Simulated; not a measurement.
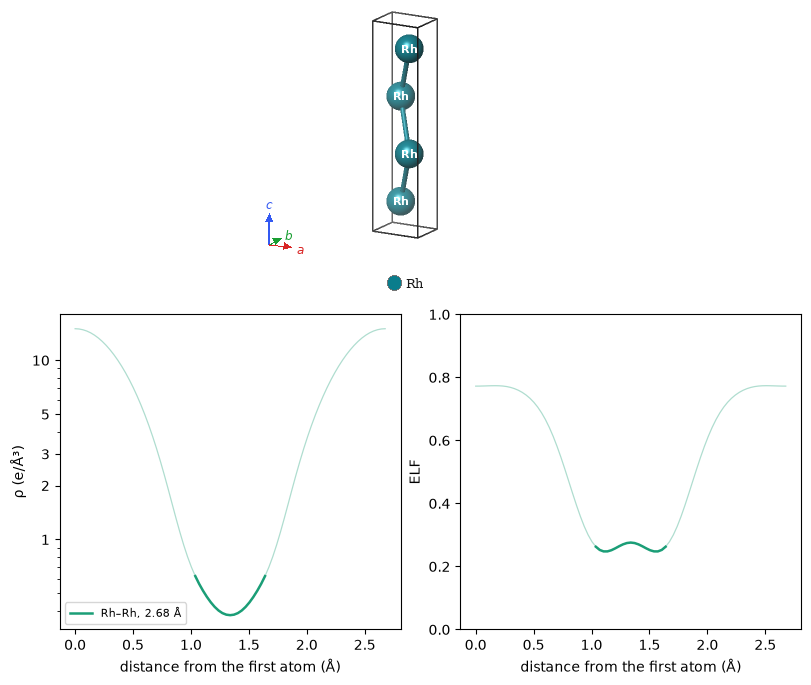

Rh. Valence electron density and ELF along straight lines between neighbouring atoms. Thin, pale parts lie inside the atomic spheres. The structure is drawn too.

Space group P6₃/mmc; a cell that goes back to a database of computed crystals (as listed there, or changed since), not necessarily the ambient phase; computed without spin polarisation.

Theory: DFT r2SCAN, scalar-relativistic, plane waves, PAW.

In a PAW calculation such maps are meaningful between the atoms, not at the nuclei.

Q: What can be read from the curves?

A: Rh–Rh (2.68 Å): ρ at the midpoint is about 0.38 e/Å³; the ELF is about 0.30 at the midpoint: no shared electron pair shows on this line.

Run time: the r2SCAN single point behind this (4 atoms in its input) took 14 s of wall time on one thread of Arm Neoverse V2, with a peak memory of 0.47 GiB. The host was shared, and the program was a development build.
